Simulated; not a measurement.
# Energy of LiF along an even scaling of the cell

System: LiF (Fm-3m, 2 atoms in the cell).
Method: Kohn-Sham DFT of a periodic cell, HSE06, built-in PAW, no spin polarisation.

The 5 runs differ only in the geometry, by an even scaling of the cell at fixed fractional positions. The structure derives from an entry of the Crystallography Open Database.

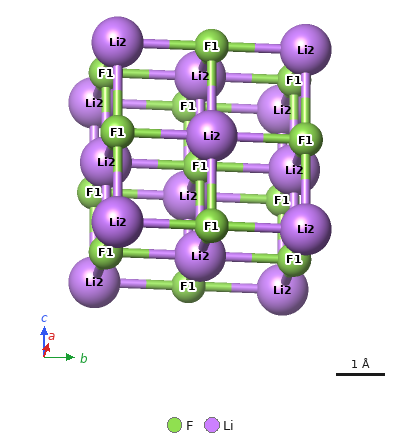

Figure 1. The structure of run 3 (ball-and-stick view of the cell 4 times as large as that of the calculation, set on its symmetry axes, seen at an oblique angle; atoms are numbered from 1 in the order of the input).

### Input of run 3
```yaml
crystal:
  lattice:
    - [0.0, 2.014, 2.014]
    - [2.014, 0.0, 2.014]
    - [2.014, 2.014, 0.0]
  atoms:
    - { symbol: F, position: [0.5, 0.5, 0.5] }
    - { symbol: Li, position: [0.0, 0.0, 0.0] }
hamiltonian:
  xc: hse06
  pseudopotentials: { kind: paw }
kpoints:
  mp_grid: { grid: [8, 8, 8] }
scf:
  occupations: { method: fermi_dirac, width: 0.05 }
output:
  forces: true
  stress: true
  eigenvalues: true
  write_density: true
  write_potential: true
  elf: true
  volumetric_format: npy
```

Run 4 differs from it as follows:
```diff
-    - [0.0, 2.014, 2.014]
-    - [2.014, 0.0, 2.014]
-    - [2.014, 2.014, 0.0]
+    - [0.0, 2.0273381371, 2.0273381371]
+    - [2.0273381371, 0.0, 2.0273381371]
+    - [2.0273381371, 2.0273381371, 0.0]
```

### Results, with one run withheld

```csv
run,volume per atom (Å³),"free energy per atom, from the lowest run given (meV)",pressure (GPa),gap on the mesh (eV)
1,7.679,4.29,4.01,12.01
2,7.842,1.16,2.19,11.80
3,8.169,0.00,−0.92,11.40
4,8.333,?,?,?
5,8.659,8.55,−4.50,10.86
```

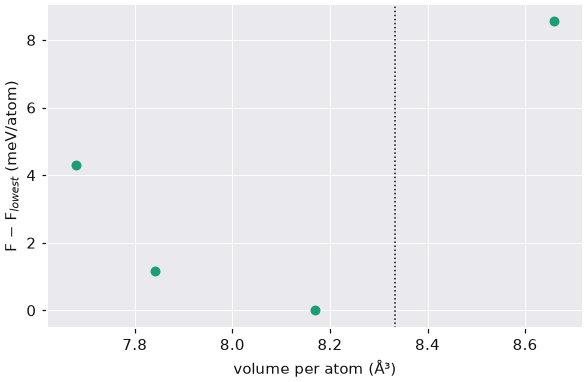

Figure 2. Free energy per atom of the runs given; the dotted line marks run 4.

What should run 4 give?

A quadratic polynomial in V^(−2/3) (the Birch–Murnaghan form), fitted to the 4 runs given, misses them by at most 0.02 meV per atom. With x = V^(−2/3) − 0.24849 Å⁻², it reads F = −0.3045 − 20.855 x + 67021 x² (meV per atom). At run 4 it gives 1.61 meV per atom, and the run itself gives 1.59. The slope of the fit gives a pressure −dF/dV of −2.24 GPa there, and the run prints −2.24 GPa. The fit has its minimum at 8.065 Å³ per atom, where V d²F/dV² gives 73.2 GPa: the bulk modulus at this level, since symmetry fixes the shape and the positions. The gap on the mesh goes, without turning, from 12.01 eV in run 1 to 10.86 eV in run 5; run 4 has 11.21 eV. These are gaps of this functional on this mesh, which can miss the band edges; they aren't the measured gap.

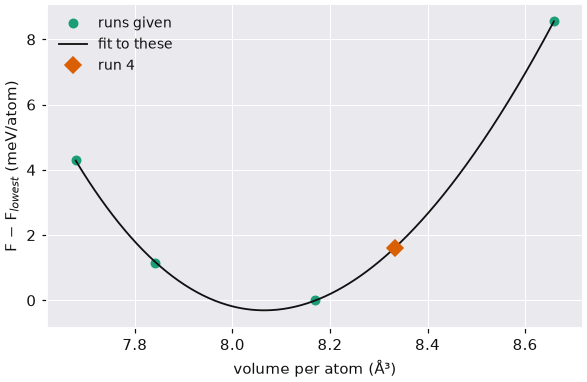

Figure 3. The fit and the withheld run.

### Output, shortened to warnings, some set-up lines, iterations and results (run 4)
```
Warning: output.stress: scf.convergence.dr2_threshold = 1e-7 eV (the SCF's general default) is looser than the 2e-10 eV advised for a printed stress (1e-10 eV for each atom of the cell: 2). What an SCF threshold leaves in a stress goes as its square root, and in the free energy as the threshold itself, and one threshold admits the most on a small cell: of the crystals measured, under no hybrid …
Warning: output.stress: scf.exx.energy_threshold = 1e-6 eV is looser than the 2e-8 eV advised for a stress under a hybrid functional (1e-8 eV for each atom of the cell: 2). Every SCF of the exchange loop can meet its threshold on dr2 while the loop round them stops early: no threshold on dr2 bounds what that leaves in the stress. Set scf.exx.energy_threshold to 2e-8 eV or tighter. The threshold …
Basis set: ecut = 420 eV, 331 PW (Γ), exchange–correlation on 40×40×40 points (8 copies of the dense FFT grid, shifted against one another)
Symmetry: 48 space group operations
k-points: 29 of 512
Initial density: superposition of atomic densities (neutral atoms: chi_scale 0, normalization atom), corrected by the library's trained network
[...]
SCF iter   1: F=—  HF=-1016.169985 eV  |F-HF|=—  |Δ(HF+E_count)|=         —  Δρ=6.81e-4  dr2=3.29e-5  ethr=1.77e-3  ⟨swp⟩=2.1  Hψ=1737  notcnv=0
SCF iter   2: F=-1016.170124 eV  HF=-1016.170089 eV  |F-HF|=3.50e-5  |Δ(HF+E_count)|=   1.04e-4  Δρ=3.76e-4  dr2=6.93e-6  ethr=3.29e-7  ⟨swp⟩=3.3  Hψ=551  notcnv=0
SCF 1 stopped early in 2 iterations: F = -1016.170124 eV  dr2 = 6.93e-6
SCF iter   1: F=—  HF=-1016.115685 eV  |F-HF|=—  |Δ(HF+E_count)|=         —  Δρ=8.21e-3  dr2=1.11e-2  ethr=6.93e-7  ⟨swp⟩=5.2  Hψ=1152  notcnv=0
SCF iter   2: F=—  HF=-1016.112790 eV  |F-HF|=—  |Δ(HF+E_count)|=   2.89e-3  Δρ=5.19e-3  dr2=1.34e-3  ethr=6.93e-7  ⟨swp⟩=4.1  Hψ=854  notcnv=0
SCF iter   3: F=—  HF=-1016.114853 eV  |F-HF|=—  |Δ(HF+E_count)|=   2.06e-3  Δρ=2.09e-3  dr2=5.01e-4  ethr=6.93e-7  ⟨swp⟩=3.2  Hψ=538  notcnv=0
SCF iter   4: F=—  HF=-1016.114713 eV  |F-HF|=—  |Δ(HF+E_count)|=   1.40e-4  Δρ=6.31e-4  dr2=4.82e-5  ethr=6.93e-7  ⟨swp⟩=3.0  Hψ=502  notcnv=0
SCF iter   5: F=—  HF=-1016.114747 eV  |F-HF|=—  |Δ(HF+E_count)|=   3.40e-5  Δρ=3.45e-4  dr2=1.46e-5  ethr=3.94e-7  ⟨swp⟩=2.0  Hψ=406  notcnv=0
SCF iter   6: F=-1016.114743 eV  HF=-1016.114743 eV  |F-HF|=5.07e-8  |Δ(HF+E_count)|=   4.03e-6  Δρ=1.88e-5  dr2=2.30e-8  ethr=1.91e-10  ⟨swp⟩=4.7  Hψ=1422  notcnv=0  defer=1
SCF 2 converged in 6 iterations: F = -1016.114743 eV  dr2 = 2.30e-8
SCF iter   1: F=—  HF=-1016.114845 eV  |F-HF|=—  |Δ(HF+E_count)|=         —  Δρ=4.23e-5  dr2=1.98e-7  ethr=1.93e-7  ⟨swp⟩=3.1  Hψ=574  notcnv=0
SCF iter   2: F=-1016.114845 eV  HF=-1016.114845 eV  |F-HF|=3.49e-9  |Δ(HF+E_count)|=   1.27e-8  Δρ=7.97e-6  dr2=8.17e-9  ethr=1.91e-9  ⟨swp⟩=3.1  Hψ=496  notcnv=0
SCF 3 converged in 2 iterations: F = -1016.114845 eV  dr2 = 8.17e-9
  Residual-converged pass: ⟨swp⟩=3.0  Hψ=536  notcnv=0  max |occ|·‖R‖ = 2.3e-6 eV (tolerance 2.4e-6 eV)  dr2=8.24e-9  dr2_onsite=4.00e-9  max |Δocc| = 0.0e0
hybrid outer 2: dexx = +5.129e-8 eV, tail = 2.58e-8 eV, Δε = 1.05e-3 eV (about 9.79e-5 eV left of the loop's levels)
hybrid SCF converged: 2 outer / 8 inner (+2 warm-up), last move |dexx| = 5.13e-8 eV, tail = 2.58e-8 eV
Stability not checked: this state was not tested for a lower state beside it, because the functional holds exact exchange (a hybrid, or Hartree-Fock), whose exchange loop this test does not read (fock_operator; see scf.lower_state_search)
Free energy (F): -1016.114845 eV
Frozen-core exchange: fock
Harris-Foulkes:  -1016.114845 eV  (|F-HF|=3.49e-9)
Internal energy: -1016.114845 eV  (E = F + TS)
E sigma→0 (E₀):  -1016.114845 eV
Fermi energy:    4.811073 eV
--- Per-component energies (eV) ---
  E_band       = -143.864611
  E_kinetic    = 232.238190
  E_local      = -648.165930  (includes V_loc(G=0)·N_el)
  E_nonlocal   = 38.945031
  E_hartree    = 228.216436
  E_xc         = -73.684784
  E_vxc        = -93.705177  (∫ρ·V_xc dr)
  E_exx        = -38.361000  (= α·E_x^exact, valence–valence)
  E_paw        = -201.810532  (= ΣΔE_a)
  E_vpaw       = -52.888353  (= ΣTr[D̂ρ^β])
  E_aug_tail   = 0.002193  (compensation charges beyond the density's cutoff)
  E_ewald      = -553.464253
  E_core_change = -0.030198  (= ΣΔE_core)
  E_smearing   = -0.000000  (= −TS)
  E_closure    = 0.000002  (closes the sum)
  Σ components = -1016.114845   (vs F -1016.114845, Δ=2.27e-13)
--- Forces (eV/Å), atoms counted from 1 ---
  atom   1  F      0.00000000    -0.00000000    -0.00000000
  atom   2  Li    -0.00000000     0.00000000     0.00000000
  max |Σ_I F_I| component: 2.08e-29 eV/Å
--- Stress (GPa, compression-positive) ---
       -2.235569       0.000000      -0.000000
       -0.000000      -2.235569      -0.000000
        0.000000       0.000000      -2.235569
  P = ⅓ Tr σ = -2.2356 GPa (-22.356 kbar)
```

Warnings of the run: the exchange loop's threshold is looser than advised for the stress; the SCF threshold is looser than advised for the printed stress.

Time and hardware: 5 timed runs behind this (HSE06 single point; inputs of 2 atoms) took 7.6 to 16 s of wall time each (median 11 s), on one NVIDIA H100 GPU, with 2 threads of AMD EPYC 7R13 (Zen 3). The hosts were shared, and the program was a development build.
